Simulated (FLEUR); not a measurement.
# Energy of CsH along an even scaling of the cell

System: CsH (Pm-3m, 2 atoms in the cell).
Method: Kohn-Sham DFT of a periodic cell, MJW, all-electron, no spin polarisation (FLEUR MaX-R8.1 (later development tree)).

The 5 runs differ only in the geometry, by an even scaling of the cell at fixed fractional positions. The structure derives from a Materials Project entry.

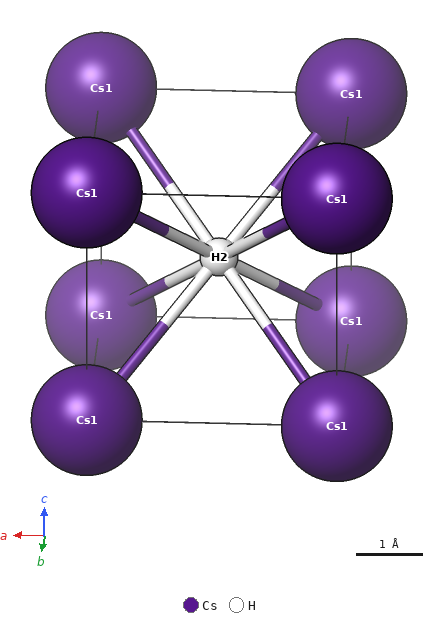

Figure 1. The structure of run 3 (ball-and-stick view of the cell of the calculation, seen at an oblique angle; atoms are numbered from 1 in the order of the input).

**Input of run 3**
```
<?xml version="1.0" encoding="UTF-8" standalone="no"?>
<fleurInput fleurInputVersion="0.39">
   <comment>
      CsH                                                                                                 
   </comment>
   <calculationSetup>
      <cutoffs Kmax="3.5" Gmax="17.5" GmaxXC="17.5" numbands="0"/>
      <scfLoop itmax="60" minDistance="0.00001" maxIterBroyd="15" imix="Anderson" alpha="0.05" precondParam="0.0" spinf="2.0" sdNocoIR="T"/>
      <coreElectrons ctail="T" frcor="F" kcrel="0" coretail_lmax="0"/>
      <xcFunctional name="mjw" relativisticCorrections="F"/>
      <magnetism jspins="1"/>
      <soc l_soc="F" theta="0.0" phi="0.0" spav="F"/>
      <expertModes spex="0" secvar="F"/>
      <geometryOptimization l_f="F" forcealpha="1.0" forcemix="BFGS" epsdisp="0.00001" epsforce="0.00001"/>
      <ldaU l_linMix="F" mixParam="0.05" spinf="1.0"/>
   </calculationSetup>
   <cell>
      <bzIntegration valenceElectrons="20.0" mode="hist" fermiSmearingEnergy="0.00073499">
         <kPointListSelection listName="default-1"/>
         <!-- k-points included here -->
         <xi:include xmlns:xi="http://www.w3.org/2001/XInclude" href="kpts.xml"> </xi:include>
      </bzIntegration>
      <!-- symmetry operations included here -->
      <xi:include xmlns:xi="http://www.w3.org/2001/XInclude" href="sym.xml"> </xi:include>
      <bulkLattice scale="1.0000000000">
         <bravaisMatrix>
            <row-1>    7.2157463724337436     0.0000000000000000     0.0000000000000000</row-1>
            <row-2>    0.0000000000000000     7.2157463724337436     0.0000000000000000</row-2>
            <row-3>    0.0000000000000000     0.0000000000000000     7.2157463724337436</row-3>
         </bravaisMatrix>
      </bulkLattice>
   </cell>
   <atomSpecies>
      <species name="Cesium (Cs)" element="Cs" atomicNumber="55">
         <mtSphere radius="2.66" gridPoints="879" logIncrement="0.015"/>
         <atomicCutoffs lmax="9" lnonsphr="7"/>
         <electronConfig flipSpins="F">
            <coreConfig>(1s1/2) (2s1/2) (2p1/2) (2p3/2) (3s1/2) (3p1/2) (3p3/2) (4s1/2) (3d3/2) (3d5/2) (4p1/2) (4p3/2)</coreConfig>
            <valenceConfig>(5s1/2) (4d3/2) (4d5/2) (5p1/2) (5p3/2) (6s1/2)</valenceConfig>
            <stateOccupation state="(6s1/2)" spinUp="0.500000" spinDown="0.500000"/>
         </electronConfig>
         <energyParameters s="6" p="5" d="4" f="4"/>
         <lo type="SCLO" l="0" n="5" eDeriv="0"/>
         <lo type="HELO" l="1" n="6" eDeriv="0"/>
         <lo type="HELO" l="1" n="6" eDeriv="1"/>
         <lo type="HELO" l="2" n="5" eDeriv="0"/>
         <lo type="HELO" l="2" n="5" eDeriv="1"/>
         <lo type="SCLO" l="3" n="4" eDeriv="2"/>
      </species>
      <species name="Hydrogen (H)" element="H" atomicNumber="1">
         <mtSphere radius="2.66" gridPoints="879" logIncrement="0.01"/>
         <atomicCutoffs lmax="9" lnonsphr="7"/>
         <electronConfig flipSpins="F">
            <coreConfig></coreConfig>
            <valenceConfig>(1s1/2)</valenceConfig>
            <stateOccupation state="(1s1/2)" spinUp="0.500000" spinDown="0.500000"/>
         </electronConfig>
         <energyParameters s="1" p="2" d="3" f="4"/>
         <lo type="SCLO" l="0" n="1" eDeriv="2"/>
         <lo type="SCLO" l="1" n="2" eDeriv="2"/>
      </species>
   </atomSpecies>
   <atomGroups>
      <atomGroup species="Cesium (Cs)">
         <relPos label="                   1">.0000000000 .0000000000 .0000000000</relPos>
         <force calculate="T" relaxXYZ="TTT"/>
      </atomGroup>
      <atomGroup species="Hydrogen (H)">
         <relPos label="                   2">1.000/2.000 1.000/2.000 1.000/2.000</relPos>
         <force calculate="T" relaxXYZ="TTT"/>
      </atomGroup>
   </atomGroups>
   <output dos="F" band="F" slice="F">
      <checks vchk="F" cdinf="F"/>
      <bandDOS minEnergy="-.5*Htr" maxEnergy="0.5*Htr" sigma="0.015" storeEVData="T"/>
      <vacuumDOS vacdos="F" integ="F" star="F" nstars="0" locx1="0.0" locy1="0.0" locx2="0.0" locy2="0.0" nstm="0" tworkf="0.0"/>
      <unfoldingBand unfoldBand="F" supercellX="1" supercellY="1" supercellZ="1"/>
      <plotting iplot="0" polar="F">
         <plot TwoD="T" vec1="  1.0  0.0  0.0" vec2="  0.0  1.0  0.0" vec3="  0.0  0.0  1.0" zero="  0.0  0.0  0.0" file="plot"/>
      </plotting>
      <chargeDensitySlicing numkpt="0" minEigenval="0.0" maxEigenval="0.0" nnne="0" pallst="F"/>
      <specialOutput eonly="F"/>
      <moessbauerParams electricFieldGradient="T" isomerShift="T" coreHyperfine="T" valenceHyperfine="T"/>
      <magneticCircularDichroism mcd="F" energyLo="-10.0" energyUp="0.0"/>
   </output>
  <!-- We include the file relax.xml here to enable relaxations (see documentation) -->
  <xi:include xmlns:xi="http://www.w3.org/2001/XInclude" href="relax.xml"> <xi:fallback/> </xi:include>
</fleurInput>
```

Command:
```bash
inpgen -f crystal.txt -profile veryFastHighL; fleur_MPI
```

Lattice vectors (Å) and fractional positions of run 3:
```
   3.818409    0.000000    0.000000
   0.000000    3.818409    0.000000
   0.000000    0.000000    3.818409
Cs  0.000000  0.000000  0.000000
H   0.500000  0.500000  0.500000
```

Run 2 has the same physical settings and fractional positions; its lattice vectors (Å) are:
```
   3.766802    0.000000    0.000000
   0.000000    3.766802    0.000000
   0.000000    0.000000    3.766802
```

**Results, with one run withheld**

```csv
run,volume per atom (Å³),"free energy per atom, from the lowest run given (meV)",gap on the mesh (eV)
1,26.166,0.00,2.93
2,26.723,?,?
3,27.837,17.01,2.75
4,28.950,31.59,2.64
5,29.507,39.66,2.59
```

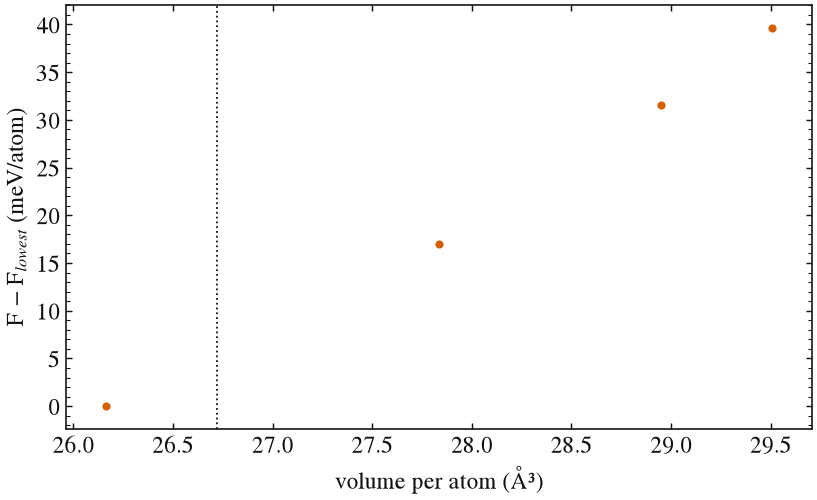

Figure 2. Free energy per atom of the runs given; the dotted line marks run 2.

What should run 2 give?

A quadratic polynomial in V^(−2/3) (the Birch–Murnaghan form), fitted to the 4 runs given, misses them by under 0.01 meV per atom. With x = V^(−2/3) − 0.10828 Å⁻², it reads F = 19.822 − 4866.3 x + 2.0069e+05 x² (meV per atom). At run 2 it gives 4.91 meV per atom, and the run itself gives 4.88. The fit has no minimum inside this range. The gap on the mesh goes, without turning, from 2.93 eV in run 1 to 2.59 eV in run 5; run 2 has 2.87 eV. These are gaps of this functional on this mesh, which can miss the band edges; they aren't the measured gap.

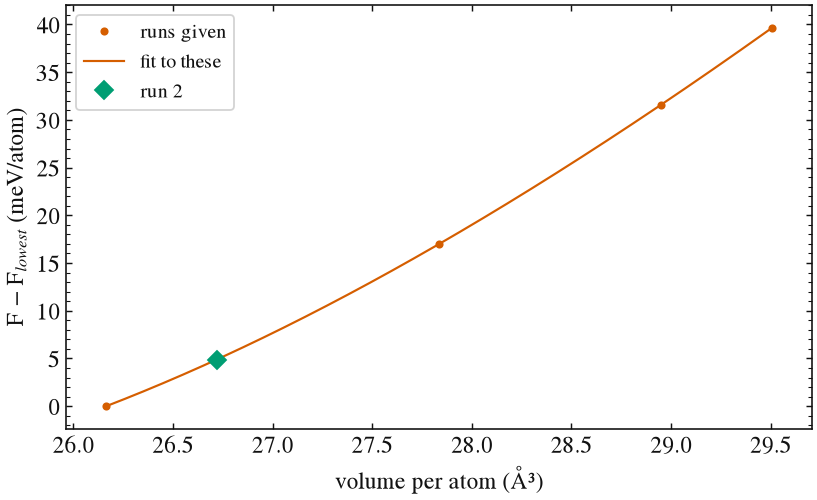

Figure 3. The fit and the withheld run.

**End of the output (run 2)**
```
[...]

 Iteration:     8   Distance:       0.01205237 me/bohr^3
Nuclear radius smaller than smallest radial mesh point for atom type 2 -- skipping its core isomer shift
Nuclear radius smaller than smallest radial mesh point for atom type 2 -- skipping its isomer shift

 Iteration:     9   Distance:       0.01104283 me/bohr^3
Nuclear radius smaller than smallest radial mesh point for atom type 2 -- skipping its core isomer shift
Nuclear radius smaller than smallest radial mesh point for atom type 2 -- skipping its isomer shift

 Iteration:    10   Distance:       0.00188071 me/bohr^3
Nuclear radius smaller than smallest radial mesh point for atom type 2 -- skipping its core isomer shift
Nuclear radius smaller than smallest radial mesh point for atom type 2 -- skipping its isomer shift

 Iteration:    11   Distance:       0.00175393 me/bohr^3
Nuclear radius smaller than smallest radial mesh point for atom type 2 -- skipping its core isomer shift
Nuclear radius smaller than smallest radial mesh point for atom type 2 -- skipping its isomer shift

 Iteration:    12   Distance:       0.00027263 me/bohr^3
Nuclear radius smaller than smallest radial mesh point for atom type 2 -- skipping its core isomer shift
Nuclear radius smaller than smallest radial mesh point for atom type 2 -- skipping its isomer shift

 Iteration:    13   Distance:       0.00002146 me/bohr^3
Nuclear radius smaller than smallest radial mesh point for atom type 2 -- skipping its core isomer shift
Nuclear radius smaller than smallest radial mesh point for atom type 2 -- skipping its isomer shift

 Iteration:    14   Distance:       0.00001184 me/bohr^3
Nuclear radius smaller than smallest radial mesh point for atom type 2 -- skipping its core isomer shift
Nuclear radius smaller than smallest radial mesh point for atom type 2 -- skipping its isomer shift

 Iteration:    15   Distance:       0.00000063 me/bohr^3

 ********************************************************************
 Run finished successfully
 Stop message:
   all done
 ********************************************************************
```

Timing: 5 timed runs behind this (MJW equation of state; inputs of 2 atoms) took 24 to 30 s of wall time each (median 28 s), on one thread of Arm Neoverse N1. The hosts were shared with other jobs, which can slow a run.
